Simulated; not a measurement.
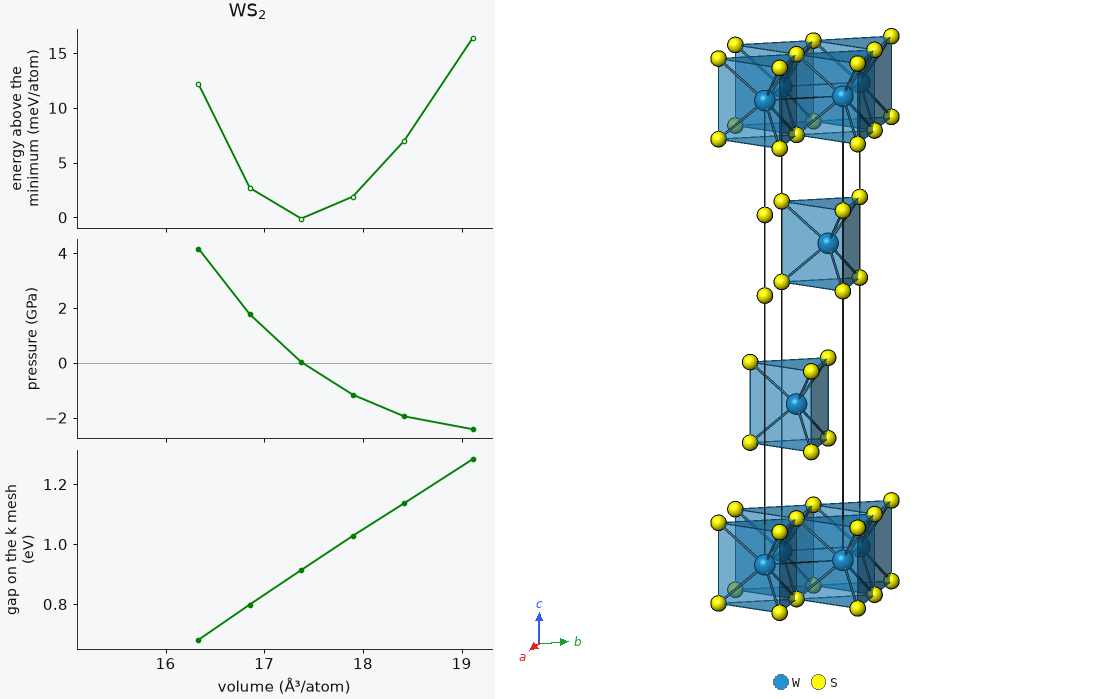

The plot gives the computed energy above the minimum, pressure and gap on the k mesh against volume for WS₂, space group R3m (No. 160). The conventional cell is drawn beside the plot.

The given structure:
```cif
data_structure
_symmetry_space_group_name_H-M 'P 1'
_symmetry_Int_Tables_number 1
_cell_length_a 6.3080
_cell_length_b 6.3080
_cell_length_c 6.3080
_cell_angle_alpha 28.984
_cell_angle_beta 28.984
_cell_angle_gamma 28.984
_cell_volume 52.13
loop_
_atom_site_label
_atom_site_type_symbol
_atom_site_fract_x
_atom_site_fract_y
_atom_site_fract_z
_atom_site_occupancy
W1 W 0.00066 0.00066 0.00066 1
S1 S 0.24721 0.24721 0.24721 1
S2 S 0.42083 0.42083 0.42083 1
```

How it was computed, with an electronic-structure code: third-order Birch-Murnaghan fit to density functional energies at scaled volumes of the given relaxed cell, shape and atoms relaxed at each volume (as far as symmetry leaves them free); energies count from the fitted minimum; plane waves with PAW datasets, Γ-centred k mesh. Level: PBE with D3(BJ), no spin polarisation.

| setting | value |
| --- | --- |
| wave cutoff | 420 eV |
| k mesh | 12×12×12 |
| occupations | Gaussian |
| smearing width | 0.02 eV |

The points at volume 15.290 Å³/atom and 15.812 Å³/atom are left out of the plot. What values does the calculation give there?

```tsv
volume (Å³/atom)	energy above the minimum (meV/atom)	pressure (GPa)	gap on the k mesh (eV)
15.290	60.8	11.39	0.426
15.812	30.6	7.33	0.558
```

Note: a crossing between the sampled k points may be missed; pressure derivative unusual.

Wall time of the runs with 3 atoms in the input, where recorded: PBE+D3(BJ) cell relaxation, 29 s; PBE+D3(BJ) fixed-volume relaxation (7 runs), 33 to 52 s each. They ran on one thread of AMD EPYC 9R45 (Zen 5). Launch command: `dft run input.yaml --threads 1 --pin off --max-ram 2560MiB --backend cpu --events-out ev --progress --plain --runs-dir out`. This isn't a like-for-like benchmark. The hosts were shared, and the program was a development build.
